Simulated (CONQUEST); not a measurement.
**CaRu2P2: 7 runs along one coordinate**

System: CaRu2P2 (10 atoms in the cell).
Method: Kohn-Sham DFT of a periodic cell, PBE, PseudoDojo NC PBE, no spin polarisation (CONQUEST 1.3).

The 7 runs differ only in the geometry, by an even scaling of the cell at fixed fractional positions. The structure derives from a Materials Project entry.

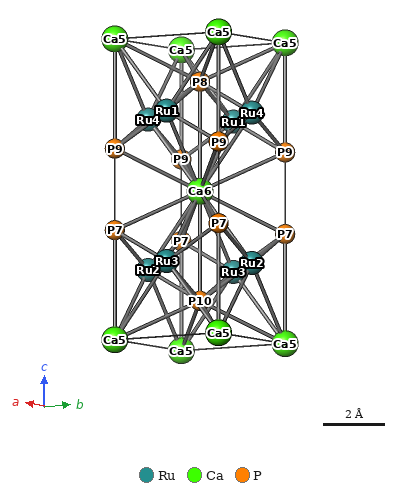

Figure 1. The structure of run 4 (ball-and-stick view of the cell of the calculation, seen at an oblique angle; atoms are numbered from 1 in the order of the input).

**Input of run 4**
```
IO.Title CaP2Ru2
IO.Coordinates coords.dat
IO.FractionalAtomicCoords T
IO.Iprint 2
IO.Iprint_init 1
General.NumberOfSpecies 3
General.PseudopotentialType hamann
AtomMove.TypeOfRun static
AtomMove.FullStress T
Grid.PointsAlongX 40
Grid.PointsAlongY 40
Grid.PointsAlongZ 96
DM.SolutionMethod diagon
Diag.MPMesh T
Diag.GammaCentred T
Diag.MPMeshX 7
Diag.MPMeshY 7
Diag.MPMeshZ 3
Diag.kT 0.00183747
minE.SCTolerance 1e-6
SC.MaxIters 100
IO.AtomChargeOutput T
%block ChemicalSpeciesLabel
1 101.070 Ru
2 40.080 Ca
3 30.970 P
%endblock
```

Command:
```bash
OMP_NUM_THREADS=1 Conquest
```

Lattice vectors (Å) and fractional positions of run 4:
```
   4.046595    0.000000    0.000000
   0.000000    4.046595    0.000000
   0.000000    0.000000    9.927341
Ru  0.000000  0.500000  0.750000
Ru  0.500000  0.000000  0.250000
Ru  0.000000  0.500000  0.250000
Ru  0.500000  0.000000  0.750000
Ca  0.000000  0.000000  0.000000
Ca  0.500000  0.500000  0.500000
P   0.000000  0.000000  0.364289
P   0.500000  0.500000  0.864289
P   0.000000  0.000000  0.635711
P   0.500000  0.500000  0.135711
```

Run 3 has the same physical settings and fractional positions; its lattice vectors (Å) are:
```
   4.019436    0.000000    0.000000
   0.000000    4.019436    0.000000
   0.000000    0.000000    9.860713
```

**Results, with one run withheld**

| run | volume per atom (Å³) | free energy per atom, from the lowest run given (meV) | pressure (GPa) |
| --- | --- | --- | --- |
| 1 | 15.281 | 82.36 | 18.57 |
| 2 | 15.606 | 49.33 | 13.90 |
| 3 | 15.931 | ? | ? |
| 4 | 16.256 | 10.54 | 5.68 |
| 5 | 16.581 | 2.16 | 2.62 |
| 6 | 16.906 | 0.00 | −0.53 |
| 7 | 17.231 | 3.96 | −3.37 |

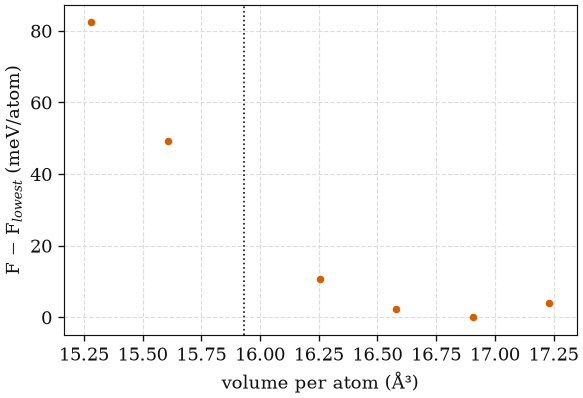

Figure 2. Free energy per atom of the runs given; the dotted line marks run 3.

What should run 3 give?

A cubic polynomial in V^(−2/3) (the Birch–Murnaghan form), fitted to the 6 runs given, misses them by at most 0.20 meV per atom. With x = V^(−2/3) − 0.15564 Å⁻², it reads F = 9.3363 + 5339.3 x + 7.8503e+05 x² + 3.643e+06 x³ (meV per atom). At run 3 it gives 25.85 meV per atom, and the run itself gives 25.79. The slope of the fit gives a pressure −dF/dV of 9.55 GPa there, and the run prints 9.47 GPa. The two needn't agree exactly: the fit is approximate, and the printed stress carries an error of its own. The fit has its minimum at 16.849 Å³ per atom, where V d²F/dV² gives 146 GPa. Cell shape and fractional positions are held, so this is the stiffness under even scaling; the relaxed bulk modulus wasn't computed.

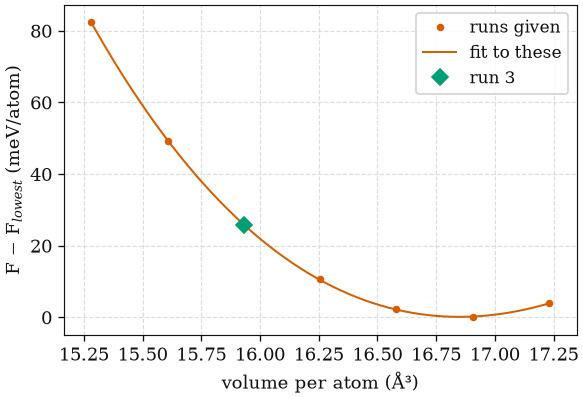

Figure 3. The fit and the withheld run.

**Some lines of the output (run 3)**
```
[...]
          DFT Total Energy                 :      -509.649223564554745 Ha
          Free Energy (E-TS)               :      -509.698744917282852 Ha
          DFT Total Energy                 :      -509.695701476216641 Ha
          Free Energy (E-TS)               :      -509.698355512243495 Ha
          DFT Total Energy                 :      -509.697234605363406 Ha
          Free Energy (E-TS)               :      -509.698342988326658 Ha
          DFT Total Energy                 :      -509.697260952798331 Ha
          Free Energy (E-TS)               :      -509.698336489298299 Ha
          DFT Total Energy                 :      -509.697278082093646 Ha
          Free Energy (E-TS)               :      -509.698336109767183 Ha
          DFT Total Energy                 :      -509.697278215711435 Ha
      | Free Energy as E-TS      =      -509.698336109767183 Ha
      |* DFT total energy        =      -509.697278215711435 Ha
    force: Average pressure:      9.46991529 GPa
```

Notes: With a small basis of atomic orbitals these values can differ much from converged plane-wave results.

Cost: 7 timed runs behind this (PBE equation of state) needed 5.2 to 6.1 min of wall time each (median 5.9 min), on one thread of Intel Xeon at 2.8 GHz (Skylake/Cascade Lake). The hosts were shared with other jobs.
